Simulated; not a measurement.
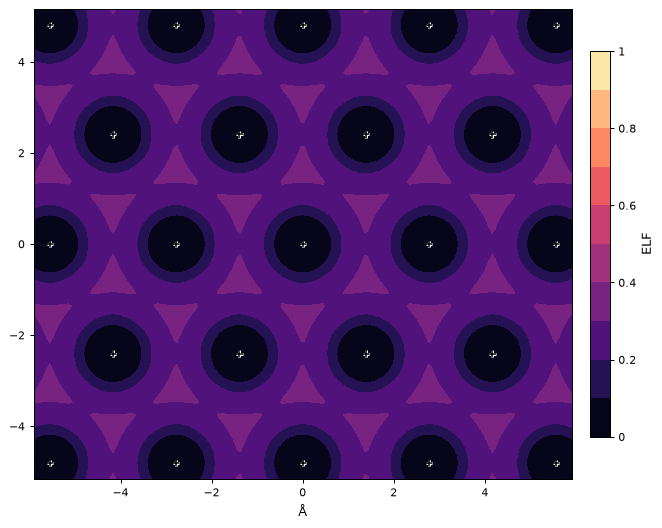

The ELF on a plane through atoms (crosses mark nuclei in the plane).

These are results of DFT PBE, scalar-relativistic, plane waves, PAW, not measurements.

Candidates:
A. Ba, a = 5.01 Å, b = 5.01 Å, c = 5.01 Å, α = 90.00°, β = 90.00°, γ = 90.00°. Space group Im-3m.
B. Zn, a = 3.93 Å, b = 3.93 Å, c = 3.93 Å, α = 90.00°, β = 90.00°, γ = 90.00°. Space group Fm-3m.
C. AgClO4, a = 5.01 Å, b = 5.01 Å, c = 7.20 Å, α = 90.00°, β = 90.00°, γ = 90.00°. Space group I-42m.

Q: Which candidate gave the map?

A: Candidate B: Zn on the (111) plane of the conventional cell, which holds Zn. Zn–Zn (2.78 Å): the ELF is about 0.30 at the midpoint; no shared electron pair shows on this line.

Time and hardware: 3 timed runs behind this (PBE cell relaxation) took 1.4 s to 2.2 min of wall time each, on 1 to 4 threads of Arm Neoverse V1 or Arm Neoverse V2. The hosts were shared, so the times are rough. The program was a development build.
